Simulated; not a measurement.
**Run report: Sn₃₂O₃₁ (charge +2), single-point calculation (part 2 of 2)**

Continued. System: Sn₃₂O₃₁ (defect cell, 63 atoms in the cell, total charge +2). Method: DFT PBE, scalar-relativistic, plane waves, PAW, spin-polarised; cutoff 420 eV, 1×1×1 k-mesh, Gaussian smearing of 0.05 eV, collinear spins. The structure derives from a Materials Project entry.

**Output, continued**
```
--- Per-component energies (eV) ---
  E_band       = -4125.731461
  E_kinetic    = 11331.305686
  E_local      = -48431.404363  (includes V_loc(G=0)·N_el)
  E_nonlocal   = 457.963091
  E_hartree    = 25454.985538
  E_xc         = -14497.833637
  E_vxc        = -5945.374612  (∫ρ·V_xc dr)
  E_paw        = -137245.921908  (= ΣΔE_a)
  E_vpaw       = -12448.266442  (= ΣTr[D̂ρ^β])
  E_aug_tail   = 0.074535  (compensation charges beyond the density's cutoff)
  E_ewald      = -47445.671872
  E_smearing   = -0.029792  (= −TS)
  E_closure    = 0.000000  (closes the sum)
  E_deformation_potential = 26.708851  (in the stress; not in F)
  Σ components = -210376.532722   (vs F -210376.532722, Δ=0.00e0)
--- Forces (eV/Å), atoms counted from 1 ---
  atom   1  Sn    -0.00117203    -0.15372878    -0.12573349
  atom   2  Sn     0.00471867     0.05425606     0.13831105
  atom   3  Sn     0.05382430    -0.14673631    -0.05621305
  atom   4  Sn     0.10423525     0.14206326    -0.06297308
  atom   5  Sn     0.09291441     0.07467700    -0.00232079
  atom   6  Sn    -0.14305369     0.11863298    -0.03631058
  atom   7  Sn    -0.05325243    -0.15109004    -0.05741241
  atom   8  Sn     0.01038939    -0.07753067    -0.05125580
  atom   9  Sn    -0.00389741     0.00234187    -0.09537397
  atom  10  Sn    -0.00681050     0.36583828    -0.55619993
  atom  11  Sn    -0.00165652    -0.20734376    -0.01811298
  atom  12  Sn     0.00178262    -0.09211422    -0.11266867
  atom  13  Sn     0.00081890    -0.10777973    -0.10523272
  atom  14  Sn    -0.00911719     0.03286646    -0.04431336
  atom  15  Sn    -0.00942765    -0.07939939    -0.05012054
  atom  16  Sn    -0.08907820     0.07290432     0.00748960
  atom  17  Sn     0.04880936    -0.12094767    -0.23984024
  atom  18  Sn     0.05858723     0.09101200    -0.03605263
  atom  19  Sn     0.11408004     0.07907926    -0.06193496
  atom  20  Sn    -0.04748145     0.06870671    -0.04389313
  atom  21  Sn    -0.02831601     0.03339408    -0.10998905
  atom  22  Sn    -0.03362918     0.07455251    -0.07006697
  atom  23  Sn    -0.58645566     0.23987452     0.12288030
  atom  24  Sn    -0.00842957    -0.01451664     0.02190606
  atom  25  Sn     0.02496512     0.03761393    -0.10856808
  atom  26  Sn     0.03597321     0.07312440    -0.06922289
  atom  27  Sn     0.58470292     0.21858794     0.11550303
  atom  28  Sn     0.01452320    -0.02370098     0.00683179
  atom  29  Sn    -0.09150762     0.08523274    -0.07795573
  atom  30  Sn     0.04500490     0.07027702    -0.04654899
  atom  31  Sn    -0.05350838    -0.13737484    -0.25764217
  atom  32  Sn    -0.05487920     0.09276594    -0.03616678
  atom  33  O      0.00047348     0.00647771     0.03503881
  atom  34  O      0.03610140     0.00349661     0.06570618
  atom  35  O      0.00537078     0.01217733     0.06759395
  atom  36  O     -0.00554305     0.08013229     0.02743624
  atom  37  O     -0.00604432     0.00862603     0.06937584
  atom  38  O     -0.03111633    -0.00506231     0.05296950
  atom  39  O     -0.22404640    -0.08034496     0.22104792
  atom  40  O     -0.00121476     0.13418598     0.00031869
  atom  41  O     -0.00198118    -0.01942794     0.04650313
  atom  42  O     -0.00157399     0.03812468    -0.05406393
  atom  43  O     -0.00311814    -0.09509823     0.16708126
  atom  44  O     -0.00175102     0.05906007     0.04725850
  atom  45  O      0.00319733     0.04633136     0.07629850
  atom  46  O      0.20898182    -0.07251300     0.21022287
  atom  47  O      0.00599134     0.07900177     0.02606791
  atom  48  O     -0.02686114     0.00651552     0.07141700
  atom  49  O     -0.03299703    -0.44107170    -0.20322314
  atom  50  O      0.01307646    -0.01877153     0.08010221
  atom  51  O     -0.04150565    -0.01271110     0.10228424
  atom  52  O     -0.03276528    -0.09852647     0.03761519
  atom  53  O      0.35358280    -0.03318200     0.28498130
  atom  54  O      0.00707885     0.07487701     0.07570644
  atom  55  O      0.02219950     0.05527295     0.08584838
  atom  56  O      0.03428086    -0.08815975     0.04197785
  atom  57  O     -0.33044715    -0.02479392     0.28481759
  atom  58  O     -0.00756153     0.07026888     0.07398775
  atom  59  O     -0.02262884     0.05467502     0.08517951
  atom  60  O     -0.01358372    -0.01249025     0.08271782
  atom  61  O      0.05900448    -0.00727292     0.10142601
  atom  62  O      0.02723963     0.00941418     0.07236766
  atom  63  O      0.03450335    -0.44476062    -0.21686784
  max |Σ_I F_I| component: 1.10e-5 eV/Å
--- Band table (eV) ---
  k-point 0 ↑: bands = ["-14.2597", "-14.2540", "-14.2284", "-14.2270", "-14.1941", "-14.1893", "-14.1252", "-14.0834", "-14.0650", "-14.0645", ... 171 levels left out ..., "-10.0032", "-9.9959", "-9.9899", "-9.9665", "-9.8922", "-9.8759", "-9.8718", "-9.8581", "-9.8547", "-9.7422", "-0.9724", "-0.6469", "-0.2483", "-0.2317", "-0.2257", "-0.1715", "-0.1472", "-0.1419", "-0.1248", "-0.1167", "-0.0254", "0.0258", "0.0343", "0.1029", "0.1120", "0.1196", "0.1371", "0.2082", "0.2558",
      "0.2775", "0.3398", "0.5142", "0.6140", "1.0615", "1.1374", "1.1579", "1.1622", "1.1742", "1.1816", "1.2415", "1.5122", "2.4581", "2.4815", "2.4831", "2.5399", "2.5754", "2.5908", "2.5927", "2.6340", "2.6380", "2.7751", "2.8747", "2.9563", "2.9738", "3.0419", "3.0684", "3.0787", "3.1462", "3.1505", "3.1969", "3.2257", "3.2261", "3.2361", "3.2417", "3.2642", "3.2692", "3.2746", "3.2982", "3.5171",
      "3.5518", "3.6947", "3.7644", "3.7953", "3.8427", "3.9444", "3.9624", "4.0234", "4.1037", "4.1099", "4.1261", "4.1384", "4.1882", "4.2286", "4.3178", "4.3473", "4.3521", "4.3675", "4.3777", "4.3944", "4.4458", "4.4671", "4.4844", "4.5143", "4.5770", "4.5962", "4.6037", "4.6115", "4.6173", "4.6261", "4.6347", "4.6737", "4.6816", "4.7003", "4.7053", "5.1104", "5.2377", "5.2575", "5.3987", "5.4066",
      "5.4531", "5.4627", "5.4798", "5.5121", "5.5618", "5.6113", "5.6754", "5.7497", "5.8239", "5.8407", "5.9247", "6.0845", "6.1724", "6.1896", "6.3437", "6.4120", "6.4440", "6.5251", "6.6145", "6.6193", "6.6391", "6.6495", "6.6690", "6.7884", "6.7988", "7.1317", "7.1878", "8.5594", "8.8229", "9.1583", "9.2231", "9.2989", "9.3332", "9.5196", "9.5564", "9.7374", "9.7403", "9.8580", "9.8703", "9.9840",
      "10.0070", "10.1356", "10.2799", "10.3135", "10.3287", "10.3331", "10.3655", "10.4349", "10.5235", "10.5537", "10.5961", "10.6520", "10.6529", "10.6899", "10.7246", "10.7515", "10.7544", "10.9611", "11.0435", "11.1643", "11.3365", "11.5018", "11.5816", "11.6756", "11.7345", "11.7442", "11.7664", "11.7752", "11.8438", "11.8535", "11.9604", "12.1760", "12.2159", "12.2417", "12.3949", "12.4758", "12.5509", "12.5552", "12.5738", "12.5852",
      "12.6022", "12.6047", "12.7501", "12.8194", "12.8579", "12.9731", "12.9973", "13.1580", "13.2110", "13.2359", "13.2509"]
  k-point 0 ↓: bands = ["-14.2536", "-14.2448", "-14.2209", "-14.1885", "-14.1638", "-14.1590", "-14.0982", "-14.0521", "-14.0388", "-14.0375", ... 171 levels left out ..., "-9.9943", "-9.9875", "-9.9753", "-9.9576", "-9.8808", "-9.8665", "-9.8624", "-9.8487", "-9.8465", "-9.7331", "-0.8951", "-0.5902", "-0.2377", "-0.2221", "-0.2069", "-0.1618", "-0.1368", "-0.1350", "-0.1141", "-0.1120", "0.0022", "0.0418", "0.0457", "0.1115", "0.1173", "0.1234", "0.1606", "0.2154", "0.2699",
      "0.3019", "0.3516", "0.5491", "0.6433", "1.0725", "1.1648", "1.1657", "1.1711", "1.1800", "1.1963", "1.2731", "1.5305", "2.4698", "2.4910", "2.5064", "2.5655", "2.5828", "2.5973", "2.6008", "2.6518", "2.6578", "2.7892", "2.8876", "2.9662", "2.9867", "3.0552", "3.0840", "3.0947", "3.1623", "3.1665", "3.2103", "3.2366", "3.2384", "3.2469", "3.2544", "3.2743", "3.2806", "3.2841", "3.3070", "3.5238",
      "3.5713", "3.7248", "3.7781", "3.8199", "3.8673", "3.9605", "3.9800", "4.0518", "4.1182", "4.1257", "4.1334", "4.1423", "4.2077", "4.2483", "4.3308", "4.3612", "4.3683", "4.3790", "4.3924", "4.4028", "4.4651", "4.4831", "4.4955", "4.5393", "4.5917", "4.6064", "4.6140", "4.6203", "4.6273", "4.6344", "4.6427", "4.6877", "4.6947", "4.7100", "4.7154", "5.1399", "5.2755", "5.2777", "5.4185", "5.4361",
      "5.4655", "5.4788", "5.4907", "5.5260", "5.5822", "5.6275", "5.6938", "5.7710", "5.8587", "5.8622", "5.9570", "6.1028", "6.1867", "6.2257", "6.3592", "6.4390", "6.4706", "6.5433", "6.6274", "6.6345", "6.6599", "6.6650", "6.6791", "6.8042", "6.8110", "7.2052", "7.4800", "8.7032", "8.8915", "9.2014", "9.2982", "9.3397", "9.4049", "9.5436", "9.6209", "9.7625", "9.7669", "9.8754", "9.8920", "9.9998",
      "10.0255", "10.1539", "10.2872", "10.3279", "10.3445", "10.3518", "10.3789", "10.4614", "10.5377", "10.5974", "10.6230", "10.6653", "10.6758", "10.7174", "10.7401", "10.7648", "10.7691", "11.0039", "11.1110", "11.1901", "11.3528", "11.5162", "11.6155", "11.6945", "11.7518", "11.7626", "11.7795", "11.7884", "11.8649", "11.8695", "11.9828", "12.2092", "12.2459", "12.2607", "12.4095", "12.4958", "12.5695", "12.5723", "12.5912", "12.5947",
      "12.6131", "12.6281", "12.7689", "12.8703", "12.8795", "12.9959", "13.0330", "13.1829", "13.2289", "13.2530", "13.2671"]
--- Löwdin populations: 63 sites ---
  site symbol       q [e]    m [muB]
     0     Sn     13.1396     0.0039
     1     Sn     13.1247     0.0086
     2     Sn     13.1280     0.0079
     3     Sn     13.1186     0.0080
     4     Sn     13.1207     0.0096
     5     Sn     13.1191     0.0083
     6     Sn     13.1281     0.0080
     7     Sn     13.1332     0.0027
     8     Sn     13.1188     0.0038
     9     Sn     13.2792     0.2659
    10     Sn     13.1360     0.0147
    11     Sn     13.1168     0.0185
    12     Sn     13.1184     0.0219
    13     Sn     13.1239     0.0059
    14     Sn     13.1332     0.0029
    15     Sn     13.1200     0.0096
    16     Sn     13.1437     0.0061
    17     Sn     13.1335     0.0102
    18     Sn     13.1207     0.0139
    19     Sn     13.1201     0.0048
    20     Sn     13.1220     0.0044
    21     Sn     13.1275     0.0017
    22     Sn     13.2735     0.1980
    23     Sn     13.1257     0.0037
    24     Sn     13.1221     0.0045
    25     Sn     13.1278     0.0017
    26     Sn     13.2696     0.1929
    27     Sn     13.1262     0.0037
    28     Sn     13.1207     0.0138
    29     Sn     13.1201     0.0048
    30     Sn     13.1441     0.0063
    31     Sn     13.1337     0.0102
    32      O      6.7514     0.0114
    33      O      6.7561     0.0037
    34      O      6.7543     0.0034
    35      O      6.7504     0.0040
    36      O      6.7543     0.0035
    37      O      6.7562     0.0037
    38      O      6.7513     0.0025
    39      O      6.7516     0.0065
    40      O      6.7516     0.0107
    41      O      6.7546     0.0123
    42      O      6.7490     0.0104
    43      O      6.7546     0.0033
    44      O      6.7511     0.0037
    45      O      6.7511     0.0028
    46      O      6.7505     0.0040
    47      O      6.7527     0.0038
    48      O      6.7517     0.0225
    49      O      6.7527     0.0101
    50      O      6.7516     0.0048
    51      O      6.7531     0.0099
    52      O      6.7478     0.0232
    53      O      6.7542     0.0098
    54      O      6.7529     0.0048
    55      O      6.7531     0.0099
    56      O      6.7476     0.0245
    57      O      6.7542     0.0098
    58      O      6.7528     0.0048
    59      O      6.7527     0.0100
    60      O      6.7517     0.0048
    61      O      6.7526     0.0039
    62      O      6.7518     0.0229
  spilling = 0.003465 (of n_electrons = 632.000000)
--- Bader charges: 63 sites ---
  site symbol  charge [e]  shift [e]    m [muB]
     0     Sn      1.2747     0.0042     0.0067
     1     Sn      1.2916     0.0041     0.0083
     2     Sn      1.2846     0.0040     0.0098
     3     Sn      1.2934     0.0041     0.0081
     4     Sn      1.2953     0.0040     0.0116
     5     Sn      1.2930     0.0040     0.0083
     6     Sn      1.2844     0.0040     0.0099
     7     Sn      1.2796     0.0041     0.0035
     8     Sn      1.2940     0.0040     0.0040
     9     Sn      0.9964     0.0025     0.2502
    10     Sn      1.2767     0.0040     0.0149
    11     Sn      1.2958     0.0041     0.0166
    12     Sn      1.2962     0.0042     0.0196
    13     Sn      1.2902     0.0041     0.0057
    14     Sn      1.2794     0.0041     0.0036
    15     Sn      1.2958     0.0040     0.0116
    16     Sn      1.2646     0.0041     0.0098
    17     Sn      1.2797     0.0041     0.0118
    18     Sn      1.2895     0.0040     0.0142
    19     Sn      1.2930     0.0041     0.0048
    20     Sn      1.2916     0.0041     0.0043
    21     Sn      1.2849     0.0041     0.0047
    22     Sn      1.0286     0.0027     0.1898
    23     Sn      1.2894     0.0041     0.0042
    24     Sn      1.2915     0.0041     0.0044
    25     Sn      1.2846     0.0041     0.0047
    26     Sn      1.0330     0.0027     0.1851
    27     Sn      1.2890     0.0041     0.0042
    28     Sn      1.2893     0.0039     0.0143
    29     Sn      1.2928     0.0041     0.0048
    30     Sn      1.2635     0.0041     0.0101
    31     Sn      1.2794     0.0041     0.0117
    32      O     -1.2359     0.0041     0.0116
    33      O     -1.2417     0.0041     0.0049
    34      O     -1.2400     0.0041     0.0036
    35      O     -1.2342     0.0040     0.0039
    36      O     -1.2401     0.0041     0.0037
    37      O     -1.2418     0.0041     0.0048
    38      O     -1.2363     0.0040     0.0057
    39      O     -1.2366     0.0040     0.0060
    40      O     -1.2379     0.0041     0.0129
    41      O     -1.2380     0.0041     0.0131
    42      O     -1.2315     0.0039     0.0102
    43      O     -1.2398     0.0041     0.0034
    44      O     -1.2358     0.0041     0.0038
    45      O     -1.2359     0.0039     0.0060
    46      O     -1.2343     0.0040     0.0039
    47      O     -1.2376     0.0041     0.0038
    48      O     -1.2401     0.0038     0.0225
    49      O     -1.2374     0.0041     0.0100
    50      O     -1.2362     0.0041     0.0048
    51      O     -1.2380     0.0041     0.0098
    52      O     -1.2363     0.0040     0.0279
    53      O     -1.2396     0.0041     0.0106
    54      O     -1.2380     0.0041     0.0051
    55      O     -1.2379     0.0041     0.0098
    56      O     -1.2358     0.0039     0.0290
    57      O     -1.2396     0.0041     0.0105
    58      O     -1.2380     0.0041     0.0051
    59      O     -1.2374     0.0041     0.0099
    60      O     -1.2365     0.0041     0.0048
    61      O     -1.2374     0.0041     0.0039
    62      O     -1.2399     0.0038     0.0229
  estimated error of the sums over rays = 3.6e-4 e
```

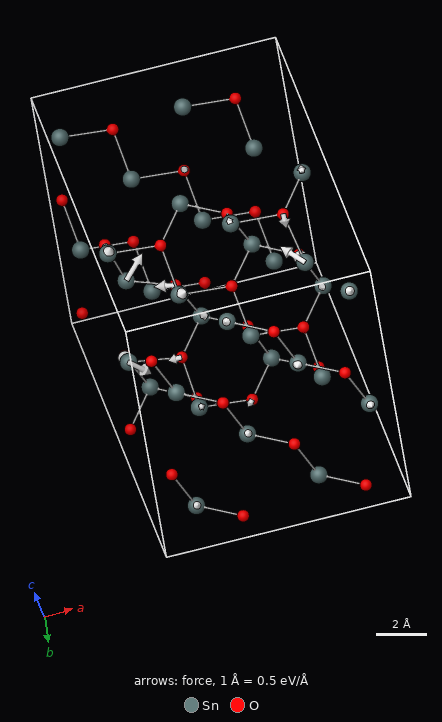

Fig. 1: Forces on the atoms as white arrows (ball-and-stick view of the cell of the calculation, seen at an oblique angle); the smallest are left out. The largest act on Sn10 (0.67 eV/Å); Sn23 (0.65 eV/Å); Sn27 (0.63 eV/Å); O63 (0.50 eV/Å), among others. Atoms are counted from 1 in the order of the input and aren't labelled in the picture. 

**Key numbers**

```json
{"quantity": "outcome", "value": "converged"}
{"quantity": "electrons treated", "value": "632"}
{"quantity": "free energy", "value": "−210376.5327 eV"}
{"quantity": "Fermi energy", "value": "7.198 eV"}
{"quantity": "gap on the k-point mesh", "value": "0.02 eV"}
{"quantity": "net moment of the cell", "value": "1.16 μB"}
{"quantity": "integrated absolute moment", "value": "1.27 μB"}
{"quantity": "largest force (length of the vector)", "value": "0.666 eV/Å"}
{"quantity": "hardware", "value": "8 threads of Arm Neoverse V1, 24 GiB of memory available, shared host"}
{"quantity": "wall time", "value": "1.9 min (CPU time 15 min)"}
{"quantity": "peak memory", "value": "2.8 GiB"}
```

**Notes**

Warnings of the run: no lower state was ruled out. The cell is charged and computed with a neutralising background, so its energy and pressure depend on the cell and aren't those of a real crystal. The k-point mesh may be coarse for a cell of this size, so the results may not be converged.
